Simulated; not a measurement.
# Run report: CoPd, single-point calculation (part 3 of 3)

CoPd (2 atoms in the cell); DFT, PBEsol+U, all-electron LAPW, scalar-relativistic, Ueff = 3 eV on Co d, spin-polarised; 14×14×14 k-mesh, Fermi–Dirac smearing of 0.1 eV, collinear spins. The structure derives from a Materials Project entry. It belongs to a series of runs on one base structure; here: U = 3 eV on Co d, LAPW.

Geometry of the input (Å; fractional positions):
```
1.3459  0.7771  4.2939
-1.3459  0.7771  4.2939
0.0000  -1.5541  4.2939
Co 0.0000  0.0000  0.0000
Pd 0.5000  0.5000  0.5000
```

**Log, continued**
```
SCF iter   1: F=—  HF=-175123.054023 eV  |F-HF|=—  |Δ(HF+E_count)|=         —  Δρ=1.36e-6 (↑1.04e-6 ↓1.36e-6)  dr2=2.94e-9  dr2_m=8.83e-11  M=2.169 μB ∫|m|=2.254 μB  ethr=7.93e-12 (applied; sched 6.55e-12)  ⟨swp⟩=4.9  Hψ=200243  notcnv=0  reapply=10
the basis was enlarged: its passes take 1.9 MiB over the memory plan, 2 of 2 planned eigensolver slots
preconditioner: auto → Kerker (q_TF=auto, 2.972 Å⁻¹)  [metal: Δε(μ)=0.001 eV  Ē_g=11.459 eV  σ=0.100 eV  W_gap=0.00  n_scr=16 (ndim 8)  ℏωp=31.2 eV  f_vac=0.000  D(μ)=1.74/eV (n_scr^D=22)]
spin=Collinear: Kerker preconditioning applied to the charge; magnetization (m = ρ↑ − ρ↓) channel mixes plain (no charge-response kernel on spin).
SCF iter   2: F=—  HF=-175123.054023 eV  |F-HF|=—  |Δ(HF+E_count)|=   9.02e-8  Δρ=1.27e-5 (↑5.48e-6 ↓1.27e-5)  dr2=2.69e-7  dr2_m=4.38e-9  M=2.170 μB ∫|m|=2.254 μB  β_m=0.30  ethr=8.20e-12 (applied; sched 6.53e-12)  ⟨swp⟩=6.3  Hψ=162327  notcnv=0  reapply=921
SCF iter   3: F=—  HF=-175123.054023 eV  |F-HF|=—  |Δ(HF+E_count)|=   5.58e-8  Δρ=1.56e-5 (↑6.43e-6 ↓1.56e-5)  dr2=3.23e-7  dr2_m=8.36e-9  M=2.169 μB ∫|m|=2.254 μB  β_m=0.21  ethr=6.58e-12 (applied; sched 6.53e-12)  ⟨swp⟩=3.0  Hψ=84679  notcnv=0
SCF iter   4: F=-175123.054023 eV  HF=-175123.054023 eV  |F-HF|=5.01e-9  |Δ(HF+E_count)|=   1.20e-7  Δρ=1.41e-6 (↑9.67e-7 ↓1.41e-6)  dr2=6.15e-9  dr2_m=1.74e-11  M=2.169 μB ∫|m|=2.254 μB  ethr=6.58e-12 (applied; sched 6.53e-12)  ⟨swp⟩=3.0  Hψ=83500  notcnv=0
SCF 2 converged in 4 iterations: F = -175123.054023 eV  dr2 = 6.15e-9
SCF converged after 36 iterations
Magnetization: 2.1695 μB (23.5847 up, 21.4153 down)
Absolute magnetization: 2.2542 μB (∫|ρ↑−ρ↓|)
Spin contamination: 0.0668 ħ² per cell (⟨S²⟩ above its minimum at these occupations)
Per-site moments (μB) at R_I (Å): [(2.004175093542223, 1.304504050377147), (0.17862477447177127, 1.345933043747369)]
Free energy (F): -175123.054023 eV
Harris-Foulkes:  -175123.054023 eV  (|F-HF|=1.89e-8)
Internal energy: -175122.997673 eV  (E = F + TS)
E sigma→0 (E₀):  -175123.025848 eV
Entropy (-TS):   -0.056350 eV (-28.175 meV/atom)
Fermi energy:    19.451803 eV
--- Per-component energies (eV) ---
  E_band       = -3434.011371
  E_kinetic    = 181660.426482
  E_xc         = -5447.174086
  E_hubbard    = 0.902355  (on-site DFT+U / exact-exchange correction)
  E_vhub       = -9.825256  (the Hubbard potential's part of the band-sum identity)
  E_electrostatic = -351337.152425  (all electrons and nuclei)
  E_smearing   = -0.056350  (= −TS)
  E_closure    = -0.000000  (closes the sum)
  E_atoms      = -175111.487185  (free atoms, spherical and without spin; not in F)
  Σ components = -175123.054023   (vs F -175123.054023, Δ=0.00e0)
  Basis errors (estimates in eV, not in F): energy 2.3e-4 per atom: plane waves 1.9e-4 (9.7e-5 summed), levels above the bands 2.2e-50, relativity 1.6e-8, radial functions 4.3e-5, core shells 1.1e-7; eigenvalues (radial functions only) 4.5e-6; not estimated: angular momenta, meshes, grids; target (lapw.basis_error) 1.0e-3; muffin-tin radii Co 1.305 Å, Pd 1.346 Å
--- Forces (eV/Å), atoms counted from 1 ---
  atom   1  Co     0.00000000    -0.00000000    -0.00000000
  atom   2  Pd     0.00000000     0.00000000     0.00000000
  max |Σ_I F_I| component: 7.89e-31 eV/Å
--- Stress (GPa, compression-positive) ---
        1.982212       0.000000       0.000000
        0.000000       1.982212      -0.000000
        0.000000      -0.000000      -1.369157
  P = ⅓ Tr σ = 0.8651 GPa (8.651 kbar)
--- Band table (eV; the first three rows and the last of 576) ---
  k-point 0 ↑: bands = ["-305.3163", "-305.3163", "-305.3071", "-305.3071", "-305.3068", "-75.8711", "-65.0448", "-39.3936", "-39.1961", "-39.1961", "-30.7713", "-30.5923", "-30.5923", "11.2615", "13.6793", "15.4839", "15.4839", "16.0359", "16.0359", "16.1767", "16.8896", "16.8896", "18.5725", "18.5725", "19.6194", "25.8649", "36.3532", "38.4012", "39.6535"]
  k-point 1 ↑: bands = ["-305.3163", "-305.3163", "-305.3071", "-305.3071", "-305.3068", "-75.8704", "-65.0423", "-39.3928", "-39.2013", "-39.1974", "-30.7690", "-30.6125", "-30.5972", "11.4282", "13.7972", "15.4003", "15.5359", "15.9801", "16.0856", "16.2229", "16.8073", "16.9531", "17.9370", "18.5335", "20.4131", "25.9139", "36.3556", "38.0660", "38.7295"]
  k-point 2 ↑: bands = ["-305.3163", "-305.3163", "-305.3071", "-305.3071", "-305.3068", "-75.8685", "-65.0352", "-39.3908", "-39.2161", "-39.2011", "-30.7624", "-30.6688", "-30.6109", "11.9084", "14.1192", "15.1818", "15.6637", "15.8157", "16.2203", "16.3183", "16.6304", "17.1681", "17.1795", "18.4238", "21.6288", "26.1061", "34.9621", "37.3074", "38.3127"]
  k-point 287 ↓: bands = ["-305.2795", "-305.2795", "-305.2749", "-305.2626", "-305.2626", "-73.5550", "-64.8783", "-37.0671", "-36.9513", "-36.9513", "-30.6099", "-30.4241", "-30.4241", "13.1970", "13.6148", "16.0890", "16.5039", "16.5039", "17.2991", "18.0582", "18.0582", "18.2082", "18.2082", "21.6234", "21.6234", "32.9037", "35.0212", "37.0346", "40.2546"]
Occupation matrices written to [file]
--- Löwdin populations: 2 sites ---
  site symbol       q [e]    m [muB]
     0     Co     26.8818     2.0362
     1     Pd     45.3912     0.1935
  spilling = 0.009960 (of n_electrons = 73.000000)
--- Occupation matrices: 2 shells (run DFT+U table (ortho-atomic); ε = 1.88e-3) ---
  Co0 d_3D: site group D3d (-3m)
  Co0 d_3D up     Tr n = 4.8927  λ = 0.971 0.971 0.974 0.988 0.988  [2× x2-y2 0.35 (T2g 1.00) Eg(1.00) | z2 1.00 (T2g 1.00) A1g(1.00) | 2× xz 0.35 (Eg 1.00) Eg(1.00)]
  Co0 d_3D dn     Tr n = 2.8607  λ = 0.105 0.105 0.879 0.879 0.893  [2× xz 0.35 (Eg 1.00) Eg(1.00) | 2× x2-y2 0.35 (T2g 1.00) Eg(1.00) | z2 1.00 (T2g 1.00) A1g(1.00)]
  Pd1 d_4D: site group D3d (-3m)
  Pd1 d_4D up     Tr n = 4.7943  λ = 0.947 0.947 0.957 0.972 0.972  [2× x2-y2 0.45 (T2g 0.91) Eg(1.00) | z2 1.00 (T2g 1.00) A1g(1.00) | 2× xz 0.45 (Eg 0.91) Eg(1.00)]
  Pd1 d_4D dn     Tr n = 4.6011  λ = 0.907 0.907 0.927 0.927 0.932  [2× x2-y2 0.39 (Eg 0.80) Eg(1.00) | 2× xz 0.39 (T2g 0.80) Eg(1.00) | z2 1.00 (T2g 1.00) A1g(1.00)]
  Tr n, λ and their labels are of the run-group-symmetrised matrices; stabiliser: 12 of 24 elements of G0×{1,Θ} (closed), max defect 2.7e-15 at τ = 4.0e-4
```

**File populations.tsv**
```
# site	symbol	l	j	q_up	q_dn
# orbitals = lowdin
# n_electrons = 73.000000
# spilling = 0.009960
# projection_atom_Co: 1s2 2s2 2p6 3s2 3p6 3d7 4s2
# projection_atom_Pd: 1s2 2s2 2p6 3s2 3p6 3d10 4s2 4p6 4d10
0	Co	0_1S	-	0.999997	0.999997
0	Co	0_2S	-	0.999862	0.999866
0	Co	0_3S	-	0.996739	0.996865
0	Co	0_4S	-	0.569992	0.565890
0	Co	1_2P	-	2.999997	2.999999
0	Co	1_3P	-	2.999684	2.999467
0	Co	2_3D	-	4.892685	2.860722
1	Pd	0_1S	-	1.000000	1.000000
1	Pd	0_2S	-	0.999997	0.999997
1	Pd	0_3S	-	0.999958	0.999947
1	Pd	0_4S	-	0.999238	0.999064
1	Pd	1_2P	-	3.000000	3.000000
1	Pd	1_3P	-	2.999993	2.999991
1	Pd	1_4P	-	2.998910	2.998704
1	Pd	2_3D	-	4.999998	4.999998
1	Pd	2_4D	-	4.794264	4.601120
```

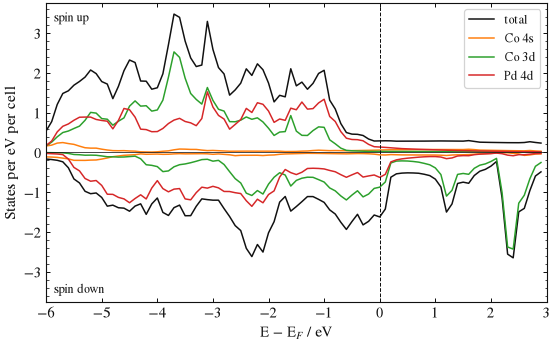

**Figure 1.** Density of states (projected on atomic shells), with energies from the Fermi level. There are states at the Fermi level: a metal at this level of theory.

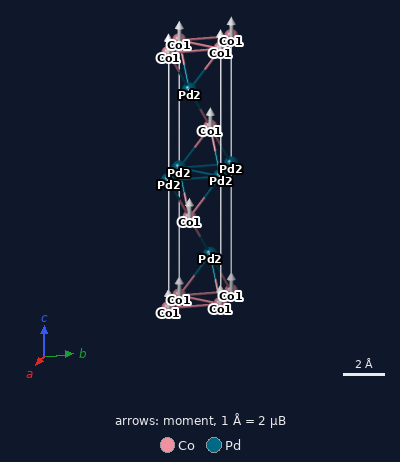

**Figure 2.** Magnetic moments of the sites as white arrows (ball-and-stick view of the cell 3 times as large as that of the calculation, set on its symmetry axes, seen slightly off an axis; atoms are numbered from 1 in the order of the input); small moments hardly show. The run is collinear, so the axis drawn is arbitrary. Site moments: Co1 (2.00 μB); Pd2 (0.18 μB). They are counted near the atoms and needn't add up to the moment of the cell.

The run behind this (2 atoms in its input) needed 7.1 min of wall time on one thread of Intel Xeon Platinum 8488C (Sapphire Rapids), with a peak memory of 2.3 GiB. Launch command: `dft run input.yaml --threads 1 --pin off --max-ram 3072MiB --backend cpu --events-out ev --progress --plain --runs-dir out`. The host was shared, so the time is rough. The program was a development build.
